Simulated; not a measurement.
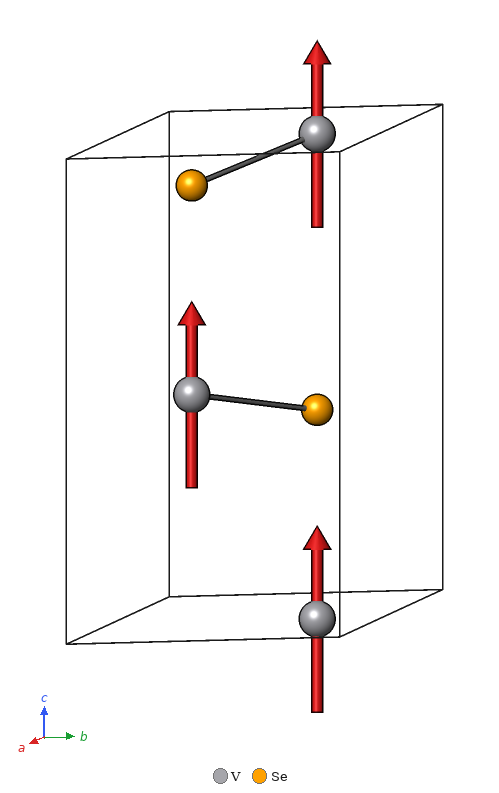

This ball-and-stick model is shown slightly off an axis. The wireframe shows the simulation cell. Arrows are the site magnetic moments above 0.25 μB (those induced on non-metal atoms are left out); longer means larger, and red and blue are up and down (without spin-orbit coupling the axis itself is arbitrary).

This is the state reached for VSe. The numbers come from DFT PBE, scalar-relativistic, plane waves, PAW, using a basis cut at 420 eV, the zone sampled with 12×12×6 points, Gaussian smearing of 0.1 eV, collinear spins.

Question: How are the moments ordered?

Answer: Ferromagnetic (within this cell). Site moments: 2 V +2.5 μB. The net spin moment of the whole cell is 6.0 μB, including what lies between the atoms and on sites without an arrow.

Origin of the cell: a structure as deposited in the Crystallography Open Database, with elements exchanged, so it need not be a known form of the compound. The cell was then strained or its atoms displaced on purpose. It was the input of a calculation with the program.

At this level of theory the cell isn't at rest (stretched, at -5 GPa), so its distances can differ from those at equilibrium, the more so the softer the solid, and its magnetic state may change on relaxation.

Run time: the PBE single point behind this (4 atoms in its input) took 3 min of wall time on one thread (processor not recorded). Command: `dft run input.yaml --threads 1 --pin off --max-ram 1331MiB --backend cpu --events-out ev --progress --plain --runs-dir out`. The program was a development build.
